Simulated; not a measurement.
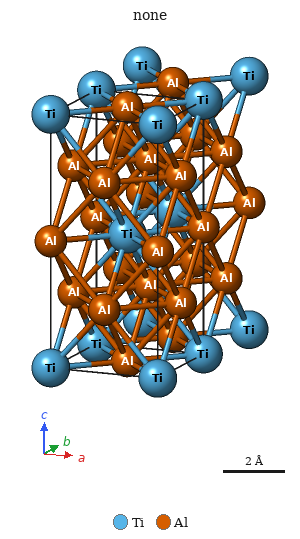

A crystal of TiAl₃ (set up in I4/mmm), relaxed (cell and atoms) with several dispersion corrections. The picture shows the result with none. The picture is a ball-and-stick view of the conventional cell (2 times the calculation's cell), repeated 1 × 2 × 1 with one cell outlined, seen slightly off an axis. Lengths and directions refer to the drawn axes.

Computed with an electronic-structure code: PBEsol, built-in PAW. Settings: plane-wave cutoff 420 eV; k-point mesh 10 × 10 × 10; occupations fermi-dirac; smearing width 0.05 eV; no spin polarisation; cell and atoms relaxed; force threshold 0.01 eV/Å.

```json
{"dispersion correction": "none", "volume (Å³/atom)": "15.566", "a (Å)": "3.817", "c (Å)": "8.547"}
{"dispersion correction": "D4", "volume (Å³/atom)": "?", "a (Å)": "?", "c (Å)": "?"}
{"dispersion correction": "D3(BJ)-ATM", "volume (Å³/atom)": "15.071", "a (Å)": "3.777", "c (Å)": "8.451"}
{"dispersion correction": "D3(BJ)", "volume (Å³/atom)": "14.985", "a (Å)": "3.770", "c (Å)": "8.434"}
```

> One row is withheld. What does the calculation give there?

With D4 the volume falls between D3(BJ)-ATM (15.071) and none (15.566). The calculation gives 15.305 Å³/atom (a = 3.796 Å, c = 8.496 Å). In order of volume: D3(BJ) < D3(BJ)-ATM < D4 < none; the spread is 3.9 %.

Timing: 4 timed runs behind this (inputs of 4 atoms) took 15 to 18 s of wall time each, on 2 threads of Arm Neoverse V1. Among them: PBEsol cell relaxation, 15 s; PBEsol+D4 cell relaxation, 18 s; PBEsol+D3(BJ) cell relaxation, 18 s. The times give a sense of scale, and aren't a controlled comparison. The hosts were shared, and the program was a development build.
